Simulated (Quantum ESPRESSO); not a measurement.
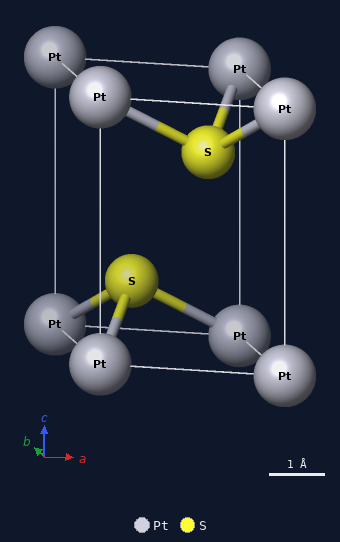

Figure 1. The input geometry (ball-and-stick view of the cell of the calculation, seen slightly off an axis). An atom can appear more than once, as a periodic image. Near neighbours in the periodic cell (some may lie outside the picture): Pt has 6 S at 2.33 Å; S has 3 Pt at 2.33 Å.

Run report: PtS2, single-point calculation

System: PtS2 (P-3m1, 3 atoms in the cell).
Method: Kohn-Sham DFT of a periodic cell, PBE, spin-orbit coupling, PseudoDojo 0.4 FR PBE standard, no spin polarisation (Quantum ESPRESSO 7.5).

The structure derives from an entry of the Crystallography Open Database. The volume is scaled by 0.98.

Input file
```
&CONTROL
  calculation = 'scf'
  prefix = 'pwscf'
  outdir = './tmp'
  pseudo_dir = './pseudo'
  tprnfor = .true.
  tstress = .true.
  disk_io = 'nowf'
/
&SYSTEM
  ibrav = 0
  nat = 3
  ntyp = 2
  ecutwfc = 84
  nbnd = 44
  occupations = 'smearing'
  smearing = 'fd'
  degauss = 0.00367493
  noncolin = .true.
  lspinorb = .true.
/
&ELECTRONS
  conv_thr = 6d-10
  electron_maxstep = 120
  mixing_beta = 0.5
/
ATOMIC_SPECIES
Pt   195.0840 Pt.upf
S     32.0600 S.upf
CELL_PARAMETERS angstrom
   3.5194194177    0.0000000000    0.0000000000
  -1.7597097089    3.0479066223    0.0000000000
   0.0000000000    0.0000000000    5.0049815314
ATOMIC_POSITIONS crystal
Pt     0.0000000000    0.0000000000    0.0000000000
S      0.6666666667    0.3333333333    0.7730000000
S      0.3333333333    0.6666666667    0.2270000000
K_POINTS automatic
5 5 3 0 0 0
```

Command:
```bash
OMP_NUM_THREADS=1 pw.x -in pw.in > pw.out
```

What the program printed
```
This program is part of the open-source Quantum ESPRESSO suite
     for quantum simulation of materials; please cite
         "P. Giannozzi et al., J. Phys.:Condens. Matter 21 395502 (2009);
         "P. Giannozzi et al., J. Phys.:Condens. Matter 29 465901 (2017);
         "P. Giannozzi et al., J. Chem. Phys. 152 154105 (2020);
          URL
     in publications or presentations arising from this work. More details at

     Message from routine setup:
     using ibrav=0 with symmetry is DISCOURAGED, use correct ibrav instead

     G-vector sticks info
     --------------------
     sticks:   dense  smooth     PW     G-vecs:    dense   smooth      PW
     Sum        1027    1027    295                37813    37813    5723

     Using Slab Decomposition

     bravais-lattice index     =            0
     lattice parameter (alat)  =       6.6507  a.u.
     unit-cell volume          =     362.3029 (a.u.)^3
     number of atoms/cell      =            3
     number of atomic types    =            2
     number of electrons       =        30.00
     number of Kohn-Sham states=           44
     kinetic-energy cutoff     =      84.0000  Ry
     charge density cutoff     =     336.0000  Ry
     scf convergence threshold =      6.0E-10
     mixing beta               =       0.5000
     number of iterations used =            8  plain     mixing
     Exchange-correlation= PBE
                           (   1   4   3   4   0   0   0)
     Non magnetic calculation with spin-orbit

     celldm(1)=   6.650739  celldm(2)=   0.000000  celldm(3)=   0.000000
     celldm(4)=   0.000000  celldm(5)=   0.000000  celldm(6)=   0.000000

     crystal axes: (cart. coord. in units of alat)
               a(1) = (   1.000000   0.000000   0.000000 )
               a(2) = (  -0.500000   0.866025   0.000000 )
               a(3) = (   0.000000   0.000000   1.422104 )

     reciprocal axes: (cart. coord. in units 2 pi/alat)
               b(1) = (  1.000000  0.577350 -0.000000 )
               b(2) = (  0.000000  1.154701  0.000000 )
               b(3) = (  0.000000 -0.000000  0.703183 )

     PseudoPot. # 1 for Pt read from file:
     Pt.upf
     Pseudo is Norm-conserving + core correction, Zval = 18.0
     Generated using ONCVPSP code by D. R. Hamann
     Using radial grid of 1374 points, 14 beta functions with:
                l(1) =   0
                l(2) =   0
                l(3) =   1
                l(4) =   1
                l(5) =   1
                l(6) =   1
                l(7) =   2
                l(8) =   2
                l(9) =   2
               l(10) =   2
               l(11) =   3
               l(12) =   3
               l(13) =   3
               l(14) =   3

     PseudoPot. # 2 for S  read from file:
     S.upf
     Pseudo is Norm-conserving + core correction, Zval =  6.0
     Generated using ONCVPSP code by D. R. Hamann
     Using radial grid of 1146 points, 10 beta functions with:
                l(1) =   0
                l(2) =   0
                l(3) =   1
                l(4) =   1
                l(5) =   1
                l(6) =   1
                l(7) =   2
                l(8) =   2
                l(9) =   2
               l(10) =   2

     atomic species   valence    mass     pseudopotential
     Pt               18.00   195.08400     Pt( 1.00)
     S                 6.00    32.06000     S ( 1.00)

     12 Sym. Ops., with inversion, found

   Cartesian axes

     site n.     atom                  positions (alat units)
         1        Pt     tau(   1) = (   0.0000000   0.0000000   0.0000000  )
         2        S      tau(   2) = (   0.5000000   0.2886751   1.0992866  )
         3        S      tau(   3) = (  -0.0000000   0.5773503   0.3228177  )

     number of k points=    12  Fermi-Dirac smearing, width (Ry)=  0.0037
                       cart. coord. in units 2pi/alat
        k(    1) = (   0.0000000   0.0000000   0.0000000), wk =   0.0133333
        k(    2) = (   0.0000000   0.0000000   0.2343944), wk =   0.0266667
        k(    3) = (   0.0000000   0.2309401   0.0000000), wk =   0.0800000
        k(    4) = (   0.0000000   0.2309401   0.2343944), wk =   0.0800000
        k(    5) = (   0.0000000   0.4618802   0.0000000), wk =   0.0800000
        k(    6) = (   0.0000000   0.4618802   0.2343944), wk =   0.0800000
        k(    7) = (   0.2000000   0.3464102   0.0000000), wk =   0.0800000
        k(    8) = (   0.2000000   0.3464102   0.2343944), wk =   0.1600000
        k(    9) = (   0.2000000   0.5773503   0.0000000), wk =   0.0800000
        k(   10) = (   0.2000000   0.5773503   0.2343944), wk =   0.1600000
        k(   11) = (   0.0000000   0.2309401  -0.2343944), wk =   0.0800000
        k(   12) = (   0.0000000   0.4618802  -0.2343944), wk =   0.0800000

     Dense  grid:    37813 G-vectors     FFT dimensions: (  40,  40,  60)

     Initial potential from superposition of free atoms

     starting charge      29.9998, renormalised to      30.0000
     Starting wfcs are   36 randomized atomic wfcs +    8 random wfcs

     Self-consistent Calculation

     iteration #  1     ecut=    84.00 Ry     beta= 0.50
     Davidson diagonalization with overlap
     ethr =  1.00E-02,  avg # of iterations =  6.9

     total energy              =    -305.62128809 Ry
     estimated scf accuracy    <       0.47881400 Ry

     iteration #  2     ecut=    84.00 Ry     beta= 0.50
     Davidson diagonalization with overlap
     ethr =  1.60E-03,  avg # of iterations =  2.8

     total energy              =    -305.73970546 Ry
     estimated scf accuracy    <       0.59089650 Ry

     iteration #  3     ecut=    84.00 Ry     beta= 0.50
     Davidson diagonalization with overlap
     ethr =  1.60E-03,  avg # of iterations =  1.6

     total energy              =    -305.83511767 Ry
     estimated scf accuracy    <       0.00514673 Ry

     iteration #  4     ecut=    84.00 Ry     beta= 0.50
     Davidson diagonalization with overlap
     ethr =  1.72E-05,  avg # of iterations =  9.0

     total energy              =    -305.83604456 Ry
     estimated scf accuracy    <       0.00096681 Ry

     iteration #  5     ecut=    84.00 Ry     beta= 0.50
     Davidson diagonalization with overlap
     ethr =  3.22E-06,  avg # of iterations =  3.4

     total energy              =    -305.83616552 Ry
     estimated scf accuracy    <       0.00000687 Ry

     iteration #  6     ecut=    84.00 Ry     beta= 0.50
     Davidson diagonalization with overlap
     ethr =  2.29E-08,  avg # of iterations =  3.6

     total energy              =    -305.83616997 Ry
     estimated scf accuracy    <       0.00000050 Ry

     iteration #  7     ecut=    84.00 Ry     beta= 0.50
     Davidson diagonalization with overlap
     ethr =  1.65E-09,  avg # of iterations =  2.0

     total energy              =    -305.83617009 Ry
     estimated scf accuracy    <       0.00000004 Ry

     iteration #  8     ecut=    84.00 Ry     beta= 0.50
     Davidson diagonalization with overlap
     ethr =  1.17E-10,  avg # of iterations =  2.4

     total energy              =    -305.83617009 Ry
     estimated scf accuracy    <          7.2E-09 Ry

     iteration #  9     ecut=    84.00 Ry     beta= 0.50
     Davidson diagonalization with overlap
     ethr =  2.39E-11,  avg # of iterations =  2.0

     End of self-consistent calculation

          k = 0.0000 0.0000 0.0000 (  4755 PWs)   bands (ev):

   -88.0532 -88.0532 -53.3384 -53.3384 -38.4448 -38.4448 -38.3291 -38.3291
    -4.3522  -4.3522  -0.9700  -0.9700   3.9215   3.9215   4.1729   4.1729
     4.4354   4.4354   7.1581   7.1581   7.4125   7.4125   9.6751   9.6751
    10.0733  10.0733  10.3737  10.3737  11.2791  11.2791  13.8002  13.8002
    14.1165  14.1165  16.0885  16.0885  17.3497  17.3497  18.8378  18.8378
    19.5492  19.5492  23.4508  23.4509

          k = 0.0000 0.0000 0.2344 (  4702 PWs)   bands (ev):

   -88.0532 -88.0532 -53.3384 -53.3384 -38.4448 -38.4448 -38.3291 -38.3291
    -4.1498  -4.1498  -1.5129  -1.5129   3.9357   3.9357   4.2995   4.2995
     5.2247   5.2247   7.2019   7.2019   7.3911   7.3911   9.1643   9.1643
     9.9481   9.9481  10.2189  10.2189  10.6993  10.6993  14.1679  14.1679
    14.4792  14.4792  16.4497  16.4497  18.4584  18.4584  18.7257  18.7257
    19.3779  19.3779  21.5986  21.5987

          k = 0.0000 0.2309 0.0000 (  4709 PWs)   bands (ev):

   -88.0530 -88.0530 -53.3396 -53.3396 -38.4533 -38.4533 -38.3306 -38.3306
    -3.8158  -3.8158  -1.3049  -1.3049   4.2653   4.2653   4.6248   4.6248
     4.9107   4.9107   6.4565   6.4565   7.0445   7.0445   8.5162   8.5162
     9.8831   9.8831  10.2674  10.2674  11.1523  11.1523  12.9430  12.9430
    13.7840  13.7840  17.0706  17.0706  18.7054  18.7054  19.5690  19.5690
    20.5466  20.5466  21.0765  21.0765

          k = 0.0000 0.2309 0.2344 (  4714 PWs)   bands (ev):

   -88.0530 -88.0530 -53.3396 -53.3396 -38.4533 -38.4533 -38.3307 -38.3307
    -3.6262  -3.6262  -1.6541  -1.6541   4.0449   4.0449   4.5116   4.5116
     5.6025   5.6025   6.4482   6.4482   7.0475   7.0475   8.5294   8.5294
    10.0364  10.0364  10.2082  10.2082  11.2924  11.2924  12.7539  12.7539
    13.4296  13.4296  16.8106  16.8106  18.4379  18.4379  19.8834  19.8834
    20.7628  20.7628  21.2424  21.2425

          k = 0.0000 0.4619 0.0000 (  4707 PWs)   bands (ev):

   -88.0527 -88.0527 -53.3417 -53.3417 -38.4674 -38.4674 -38.3328 -38.3328
    -2.6314  -2.6314  -1.8248  -1.8248   3.9656   3.9656   4.9227   4.9227
     5.8163   5.8163   6.3929   6.3929   7.2944   7.2944   8.0148   8.0148
     8.5333   8.5333   9.0283   9.0283   9.6348   9.6348  13.2283  13.2283
    14.2398  14.2398  16.8391  16.8391  18.2754  18.2754  19.7557  19.7557
    19.9716  19.9716  21.7436  21.7437

          k = 0.0000 0.4619 0.2344 (  4716 PWs)   bands (ev):

   -88.0527 -88.0527 -53.3417 -53.3417 -38.4674 -38.4674 -38.3329 -38.3329
    -2.6053  -2.6053  -1.7855  -1.7855   3.6886   3.6886   4.8586   4.8586
     5.3223   5.3223   6.7652   6.7652   7.3729   7.3729   8.0752   8.0752
     8.7423   8.7423   9.0821   9.0821  10.5055  10.5055  13.0231  13.0231
    13.6224  13.6224  16.6036  16.6036  17.2764  17.2764  20.3286  20.3286
    21.0459  21.0459  22.0630  22.0631

          k = 0.2000 0.3464 0.0000 (  4710 PWs)   bands (ev):

   -88.0527 -88.0527 -53.3413 -53.3413 -38.4646 -38.4646 -38.3326 -38.3326
    -2.9301  -2.9301  -1.6929  -1.6929   4.5428   4.5428   5.0103   5.0103
     5.4061   5.4061   5.9351   5.9351   6.5987   6.5987   8.0840   8.0840
     8.9747   8.9747   9.3574   9.3574  11.0632  11.0632  12.6593  12.6593
    13.5351  13.5351  17.4186  17.4186  19.0183  19.0183  19.6200  19.6200
    20.5686  20.5686  21.1076  21.1076

          k = 0.2000 0.3464 0.2344 (  4712 PWs)   bands (ev):

   -88.0527 -88.0527 -53.3413 -53.3413 -38.4646 -38.4646 -38.3326 -38.3326
    -2.7648  -2.7648  -1.8748  -1.8748   4.3436   4.3436   4.6498   4.6498
     5.5667   5.5667   6.1540   6.1540   6.7912   6.7912   8.1518   8.1518
     9.2016   9.2016   9.6585   9.6585  10.4372  10.4372  12.8245  12.8245
    13.4877  13.4877  17.9063  17.9063  18.5204  18.5204  19.7022  19.7022
    20.3433  20.3433  21.3930  21.3930

          k = 0.2000 0.5774 0.0000 (  4716 PWs)   bands (ev):

   -88.0526 -88.0526 -53.3423 -53.3423 -38.4714 -38.4714 -38.3339 -38.3339
    -2.1161  -2.1161  -1.9885  -1.9885   4.0005   4.0005   4.8151   4.8151
     5.6236   5.6236   6.4542   6.4542   6.9146   6.9146   7.8190   7.8190
     8.3764   8.3764   9.1800   9.1800  10.1799  10.1799  12.7783  12.7783
    13.0584  13.0584  17.1480  17.1480  19.0537  19.0537  19.8168  19.8168
    21.1922  21.1923  21.5479  21.5483

          k = 0.2000 0.5774 0.2344 (  4694 PWs)   bands (ev):

   -88.0526 -88.0526 -53.3423 -53.3423 -38.4714 -38.4714 -38.3339 -38.3339
    -2.1593  -2.1593  -1.9036  -1.9036   3.9070   3.9070   4.7375   4.7375
     5.6619   5.6619   6.4628   6.4628   6.9088   6.9088   7.8180   7.8180
     8.1532   8.1532   9.3578   9.3578   9.9087   9.9087  13.1285  13.1285
    13.8206  13.8206  17.5905  17.5905  18.6539  18.6539  19.8252  19.8252
    20.5681  20.5681  21.3632  21.3632

          k = 0.0000 0.2309-0.2344 (  4714 PWs)   bands (ev):

   -88.0530 -88.0530 -53.3396 -53.3396 -38.4533 -38.4533 -38.3307 -38.3307
    -3.6119  -3.6119  -1.6917  -1.6917   4.1159   4.1159   4.5409   4.5409
     5.5914   5.5914   6.5070   6.5070   7.0493   7.0493   8.6538   8.6538
     9.7083   9.7083  10.1028  10.1028  10.8595  10.8595  12.8824  12.8824
    13.9479  13.9479  17.5466  17.5466  18.8796  18.8796  19.0840  19.0840
    20.2377  20.2377  21.0549  21.0549

          k = 0.0000 0.4619-0.2344 (  4716 PWs)   bands (ev):

   -88.0527 -88.0527 -53.3417 -53.3417 -38.4674 -38.4674 -38.3329 -38.3329
    -2.4711  -2.4711  -1.9756  -1.9756   3.8379   3.8379   4.9004   4.9004
     5.6110   5.6110   6.4835   6.4835   7.2945   7.2945   8.0585   8.0585
     8.8470   8.8470   8.9942   8.9942   9.7341   9.7341  13.7273  13.7273
    14.0078  14.0078  16.3471  16.3471  17.9846  17.9846  19.6771  19.6771
    21.0816  21.0816  21.4370  21.4370

     the Fermi energy is    11.9732 ev

!    total energy              =    -305.83617009 Ry
     estimated scf accuracy    <          2.7E-10 Ry
     smearing contrib. (-TS)   =      -0.00000003 Ry
     internal energy E=F+TS    =    -305.83617007 Ry

     The total energy is F=E-TS. E is the sum of the following terms:
     one-electron contribution =    -154.21664057 Ry
     hartree contribution      =      88.72262924 Ry
     xc contribution           =     -60.51852530 Ry
     ewald contribution        =    -179.82363344 Ry

     convergence has been achieved in   9 iterations

     Forces acting on atoms (cartesian axes, Ry/au):

     atom    1 type  1   force =    -0.00000000    0.00000000    0.00000000
     atom    2 type  2   force =     0.00000000    0.00000000   -0.06304835
     atom    3 type  2   force =    -0.00000000   -0.00000000    0.06304835

     Total force =     0.089164     Total SCF correction =     0.000036

     Computing stress (Cartesian axis) and pressure

          total   stress  (Ry/bohr**3)                   (kbar)     P=      152.80
   0.00111986   0.00000000   0.00000000          164.74        0.00        0.00
   0.00000000   0.00111986   0.00000000            0.00      164.74        0.00
   0.00000000   0.00000000   0.00087642            0.00        0.00      128.93

=------------------------------------------------------------------------------=
   JOB DONE.
=------------------------------------------------------------------------------=
```

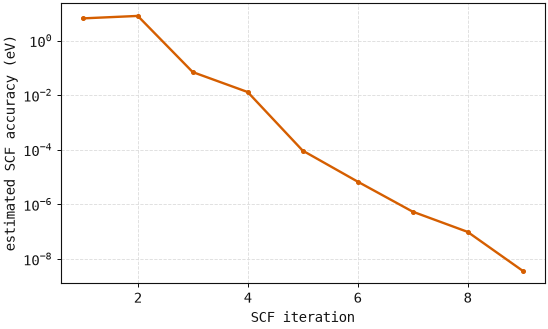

Figure 2. Convergence of the self-consistent field: estimated SCF accuracy against the iteration. The field takes 9 iterations in all.

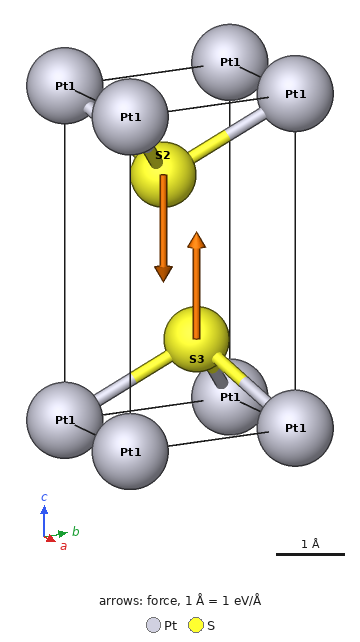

Figure 3. Forces on the atoms as orange arrows (ball-and-stick view of the cell of the calculation, seen slightly off an axis; atoms are numbered from 1 in the order of the input). The largest act on S2, S3 (1.62 eV/Å). The geometry is not a stationary point of this energy.

Results in brief

- outcome: converged
- space group (tolerance 0.01 Å): P-3m1 (164)
- electrons treated: 30
- free energy: −4161.1131 eV
- Fermi energy: 11.973 eV
- gap on the k-point mesh: 1.37 eV
- pressure: 15.28 GPa
- largest force (length of the vector): 1.621 eV/Å
- hardware: 1 thread of Intel Xeon @ 2.60GHz (Ice Lake), 24 GiB of memory available, shared host
- wall time: 82 s
- peak memory: 0.22 GiB

Notes

The cell is under a pressure of 15.3 GPa at this level, so it is not at its volume of zero pressure.
